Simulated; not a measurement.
System: BW, space group Cmcm (No. 63).

The given structure:
```xyz
4
Lattice="1.5809 -4.2411 0.0000 1.5809 4.2411 0.0000 0.0000 0.0000 3.0951" Properties=species:S:1:pos:R:3 pbc="T T T"
B     1.5809   -0.5176    0.7738
B     1.5809    0.5176    2.3213
W     1.5809   -3.0145    0.7738
W     1.5809    3.0145    2.3213
```

Calculation: volume and cell lengths of one structure relaxed by several density functionals; plane waves with PAW datasets, Γ-centred k mesh. All runs: no spin polarisation.

occupations Gaussian; smearing width 0.1 eV.

The space group named is that of the starting cell.

Describe the result: the volume by functional. The cases: PBE+D3(BJ); PBE; PBEsol.

PBE+D3(BJ) gives 10.253 Å³/atom, PBEsol 10.262 Å³/atom and PBE 10.491 Å³/atom.

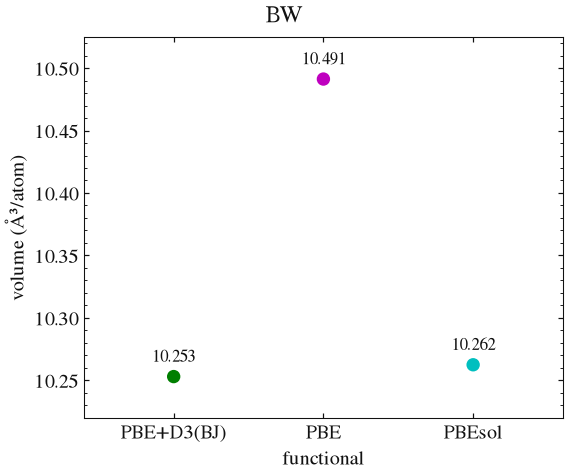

Cost: 3 of the runs behind this (inputs of 4 atoms) needed 2.1 to 2.3 min of wall time each, on one thread of Arm Neoverse V2. The hosts were shared, so the times are rough. The program was a development build.
